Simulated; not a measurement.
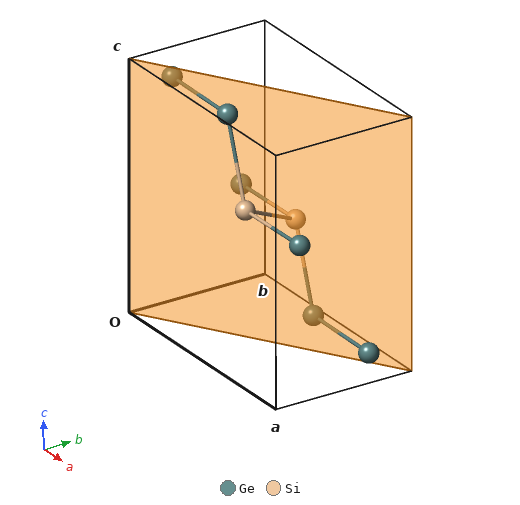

Every member of one family of equally spaced planes, hx + ky + lz = a whole number, that cuts the unit cell is shaded (one member passes through the origin O). Crystal: SiGe₃, the geometry relaxed with DFT PBE, scalar-relativistic, plane waves, PAW. All values are computed from the atomic coordinates in the standard setting (tolerance 0.002 Å).

a = 6.602 Å, b = 3.998 Å, c = 6.931 Å, α = 90.00°, β = 90.02°, γ = 90.00°.

**Which (hkl) family is drawn?**

(1 −1 0); the opposite sign names the same planes. The member next to the origin meets the axes a at 1, b at −1, c never.

**What is the spacing?**

d = 3.420 Å.

**Which atoms of the cell lie in these planes (within 0.03 Å)?**

No atom.

**The space group is No. 11, P2_1/m. How many reflections hkl are equivalent to this one (itself included), and does it occur?**

4 reflections are equivalent in the Laue class 2/m. The space group allows the reflection.

Run time: the PBE cell relaxation behind this (8 atoms in its input) needed 3.1 min of wall time on one thread of Intel Xeon 6975P-C (Granite Rapids), with a peak memory of 1.1 GiB. The host was shared with other jobs. The program was a development build.
